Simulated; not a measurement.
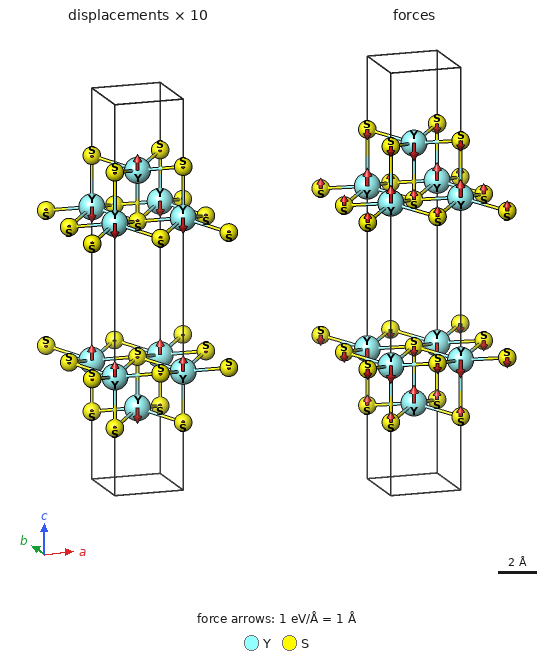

Left: a symmetric starting cell of YS, with red arrows for the displacements applied to it (without the part that the change of the cell carries along). Right: the displaced structure with the computed forces. Besides, the cell is strained by +8.1 % along c and +2.1 % across it (volume +12.6 %). A ball-and-stick model of the conventional cell (2 times the calculation's cell), seen slightly off an axis. Lengths and directions refer to the drawn axes.

Theory: DFT PBE, scalar-relativistic, plane waves, PAW. Set-up: plane-wave cutoff 420 eV; k-point mesh 16 × 16 × 16; occupations gaussian; smearing width 0.1 eV; no spin polarisation.

Where do the forces point?

Atoms are displaced by up to 0.09 Å (root mean square over those that move 0.06 Å) relative to the cell. No relaxation follows. The starting cell wasn't computed here and needn't be at equilibrium, so pressure and forces aren't due to the change alone. Some distances before and after: S–Y 2.790 → 3.092 Å, S–Y 2.745 → 2.789 Å. The space group stays I4/mmm (No. 139). The pressure is −3.9 GPa (not all of it need come from the change, since the unchanged cell can be under pressure at this level too). The principal stresses (compression positive) are −4.4 GPa along c and −3.7 GPa across it. The largest forces, 1 eV/Å, act on 2 Y atoms of the calculation's cell. The forces mostly point back along the displacements (cosine −0.77).

The PBE single point behind this (4 atoms in its input) needed 72 s (wall time) on one thread (processor not recorded). The program was a development build.
